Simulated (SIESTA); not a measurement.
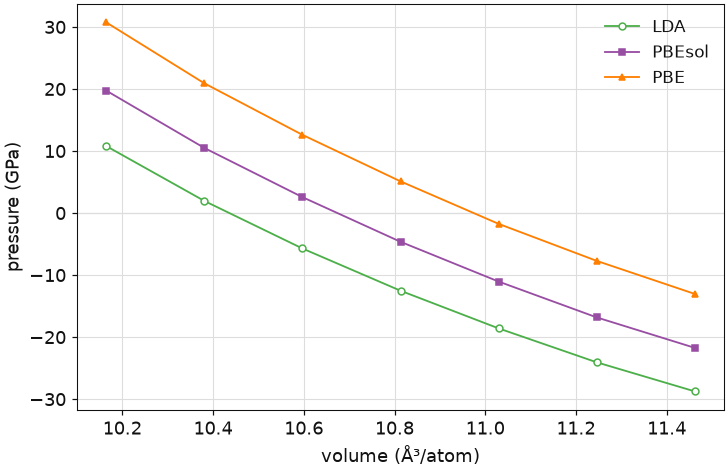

Calculation (SIESTA 5.4.2): DFT in numerical atomic orbitals with pseudopotentials, no spin polarisation; energies at scaled volumes of the given cell, shape and fractions fixed, counted from the fit's minimum, third-order Birch-Murnaghan fit. All runs: no spin polarisation.

k mesh 10×10×10; occupations Fermi–Dirac; smearing width 0.05 eV; potentials PseudoDojo 0.4 standard, converted to PSML, two zetas on semicore shells.

Figure. Pressure against volume, with one curve for each functional, for TaN (space group Fm-3m).

The fitted equilibrium volumes, smallest first, are LDA 10.434, PBEsol 10.669, PBE 10.972 Å³/atom. The fitted bulk moduli, smallest first, are PBE 333.0, PBEsol 360.9, LDA 384.1 GPa. For LDA, the pressure falls from 10.78 GPa at volume 10.16 Å³/atom to −28.77 GPa at 11.46 Å³/atom, and changes sign near 10.44 Å³/atom. For PBEsol, the pressure falls from 19.72 GPa at volume 10.16 Å³/atom to −21.75 GPa at 11.46 Å³/atom, and changes sign near 10.67 Å³/atom. For PBE, the pressure falls from 30.72 GPa at volume 10.16 Å³/atom to −13.06 GPa at 11.46 Å³/atom, and changes sign near 10.97 Å³/atom.

Limits of the calculation: mulliken charges mean little with such far-reaching orbitals; short basis over semicore shells.

Wall-clock times with 2 atoms in the input: PBE single point (7 runs), 46 to 52 s each; PBEsol single point (7 runs), 53 to 60 s each; LDA single point (7 runs), 63 to 73 s each; PBE equation of state, 5.7 min; PBEsol equation of state, 6.5 min; LDA equation of state, 7.9 min. They ran on one thread of various Arm Neoverse and Intel Xeon processors. Each time covers all that its run computed. The hosts were shared with other jobs.
